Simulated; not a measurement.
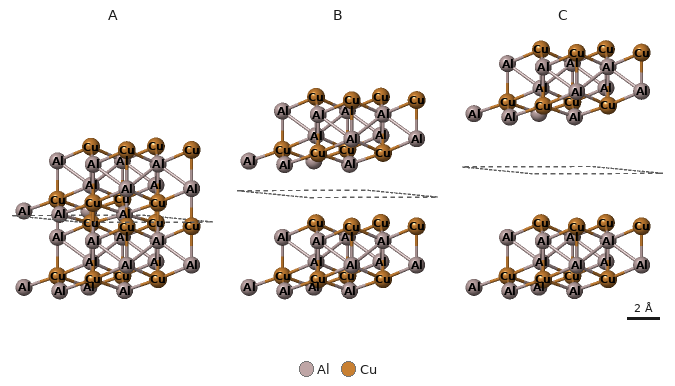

A scan of crystalline Al$_{3}$Cu$_{2}$ (P-3m1) along one coordinate. The picture is a ball-and-stick view of the layers on both sides of the dashed plane, seen from the side, nearly along that plane.

Computed with DFT PBEsol, scalar-relativistic, plane waves, PAW. Settings: plane-wave cutoff 420 eV; k-point mesh 13 × 13 × 5; occupations gaussian; smearing width 0.15 eV; no spin polarisation. Energies (free energies at the smearing named) are counted from the relaxed crystal.

Question: Which coordinate changes from frame to frame?

Answer: The crystal is pulled apart rigidly along the normal of the (0 0 1) plane of the conventional cell, at a cut between a plane of Cu below and one of Al above, 0.79 Å apart. In the frames the opening is −0.15 Å (A), 3.00 Å (B), 6.00 Å (C). One cut stands in each cell, which starts 10.0 Å high; nothing is relaxed, and the dashed outline marks the cut. Their energies are 0.117 J/m², 3.270 J/m², 3.414 J/m².

Timing: 12 of the runs behind this (PBEsol single point; inputs of 10 atoms) needed 14 to 32 s of wall time each (median 23 s), on 2 threads of Intel Xeon 6975P-C (Granite Rapids). The hosts were shared, so the times are rough. The program was a development build.
